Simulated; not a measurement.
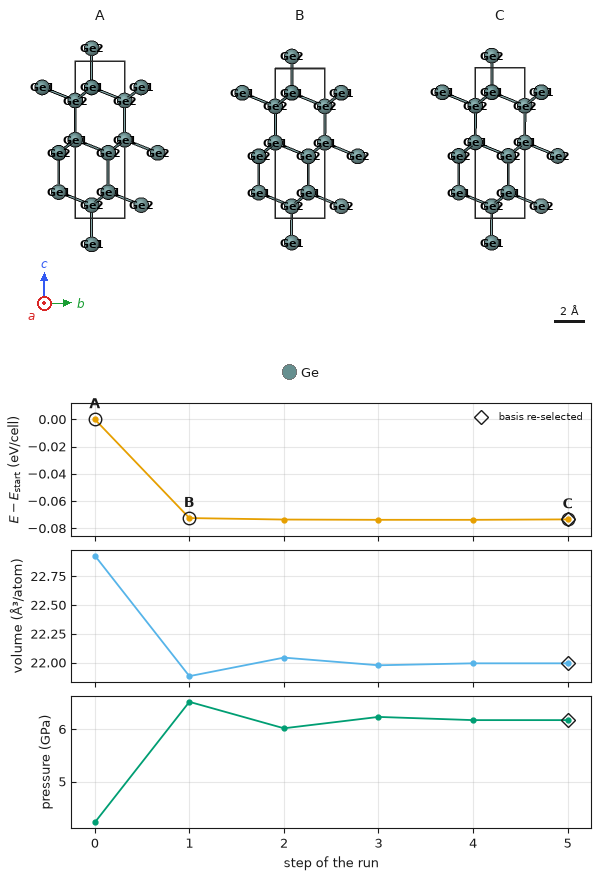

Frames of a relaxation of crystalline Ge (set up in R-3m), marked on the history of the run. A ball-and-stick model of the conventional cell (3 times the calculation's cell), seen along the a axis. Lengths and directions refer to the drawn axes.

Case: film's bulk on the substrate's plane, third vector and atoms relaxed.

Computed with DFT PBE, scalar-relativistic, plane waves, PAW. Set-up: plane-wave cutoff 420 eV; k-point mesh 9 × 9 × 10; occupations gaussian; smearing width 0.1 eV; no spin polarisation; cell relaxed at fixed a, b, gamma; force threshold 0.01 eV/Å; at most 50 steps.

Question: Describe the path.

Answer: The largest moves relative to the cell, 0.034 Å, are those of Ge1 and Ge2. Ge1 goes along +c. Cell: a = b unchanged at 3.868 Å, c 10.620 → 10.186 Å (−4.1 %). Volume −4.1 %. Among the contacts that change: Ge1–Ge2 2.655 → 2.479 Å, Ge1–Ge2 (another image) 2.402 → 2.414 Å. Within 0.06 Å the space group is R-3m at the start and R-3m at the end; at a tighter tolerance it can be lower. The energy falls by 73.4 meV per cell of the calculation in 4 accepted moves (5 points after the start). Largest force component: 0.78 eV/Å at the start, 0.00094 eV/Å at the end. Pressure: 4.22 GPa at the start and 6.17 GPa at the end. The SCF was repeated once at an unchanged geometry on a basis and grid sized afresh for the cell, which shifted the energy by 0.3 meV per cell of the calculation at most. Energy changes below include the shifts from bases selected anew. From step 0 to 1: Ge atoms move most (0.04 Å), volume −4.6 %, energy −72.5 meV per cell of the calculation. From step 1 to 5: volume +0.5 %, energy −1.0 meV per cell of the calculation.

Time and hardware: the PBE cell relaxation behind this (2 atoms in its input) needed 2.3 min of wall time on one thread of Intel Xeon at 2.5 GHz (Skylake/Cascade Lake), with a peak memory of 0.48 GiB. Command: `dft run input.yaml --threads 1 --pin off --max-ram 2560MiB --backend cpu --events-out ev --progress --plain --runs-dir out`. The host was shared, so the time is rough. The program was a development build.
